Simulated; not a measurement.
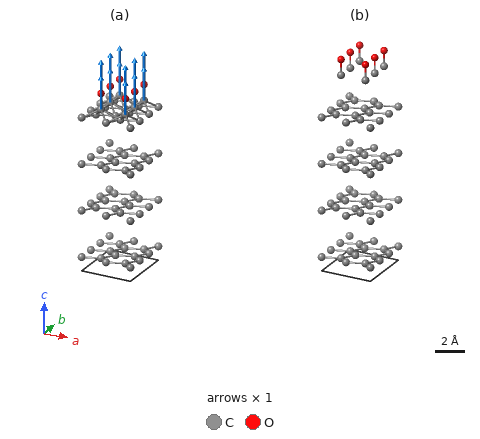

The structure of a slab of composition C$_{9}$O (cut from the P6_3/mmc phase) before (left) and after (right) a constrained relaxation, at one scale. The blue arrows give the displacements, at their true length.

Style: ball-and-stick. Shown: the 2 × 3 repeat of the cell, outlined in the plane, without the vacuum, slightly off an axis.

Case: CO put at a hollow C-C site. The slab is the (0 0 1) face of C with CO on it. 4 atoms are held fixed.

Theory: DFT PBE+D3(BJ), scalar-relativistic, plane waves, PAW.

Input file:
```yaml
crystal:
  lattice:
    - [2.4649796696, 0.0, 0.0]
    - [-1.2324898348, 2.1347350137, 0.0]
    - [0.0, 0.0, 30.2576501055]
  atoms:
    - { symbol: C, position: [0.0, 0.0, 0.2809206996] }
    - { symbol: C, position: [0.6666666667, 0.3333333333, 0.2809206918] }
    - { symbol: C, position: [0.0, 0.0, 0.3922716013] }
    - { symbol: C, position: [0.3333333333, 0.6666666667, 0.3922715935] }
    - { symbol: C, position: [0.0, 0.0, 0.503622503] }
    - { symbol: C, position: [0.6666666667, 0.3333333333, 0.5036224952] }
    - { symbol: C, position: [0.0, 0.0, 0.6149734048] }
    - { symbol: C, position: [0.3333333333, 0.6666666667, 0.614973397] }
    - { symbol: C, position: [0.6666666667, 0.3333333333, 0.6374470601] }
    - { symbol: O, position: [0.6666666667, 0.3333333333, 0.6754539773] }
basis:
  ecutwfc: 420
kpoints:
  mp_grid: { grid: [12, 12, 1] }
hamiltonian:
  xc: pbe
  dispersion: d3bj
scf:
  occupations: { method: gaussian, width: 0.1 }
output:
  forces: true
  eigenvalues: true
  write_density: true
  write_potential: true
  elf: true
  volumetric_format: npy
relax:
  adjacent_minimum: "off"
  f_tol: 0.03
  max_steps: 70
  constraints: [{ sites: [0, 1, 2, 3] }]
efield:
  axis: 3
  dipole_correction: true
  ramp_width: 0.04
```

Launched with:
```bash
dft run input.yaml --threads 2 --pin off --max-ram 5120MiB --backend cpu --events-out ev --progress --plain --runs-dir out
```

> Summarise the run.

The largest moves, 2.48 Å, are those of C9 and O10. C9 goes along the normal (+c). Largest moves by element: C 2.48 Å, O 2.46 Å. The cell doesn't change. Among the contacts that change: C7–C9 1.577 → 3.454 Å, C9–O10 1.150 → 1.134 Å. Near contacts open, among them: C7–C9 (1.58 → 3.45 Å), C8–C9 (1.58 → 3.45 Å). The energy falls by 11.795 eV per cell of the calculation in 16 accepted moves (17 points after the start). The largest force component goes from 8.7 to 0.0042 eV/Å. The line search rejected the trial step at point 15 of the run, counted from 0. The forces were under the threshold at step 14 (counted from 0), but the run went on from there. The run may lie on a higher electronic state than the lowest, so the end point isn't shown to be the ground-state structure.

Limits of the set-up: the periodic images lie only 2.5 Å apart, so the values are limited by the cell's size.

Cost: the PBE+D3(BJ) relaxation behind this (10 atoms in its input) took 91 s on 2 threads of AMD EPYC 7R43 (Zen 3), with a peak memory of 0.5 GiB. The host was shared with other jobs. The program was a development build.
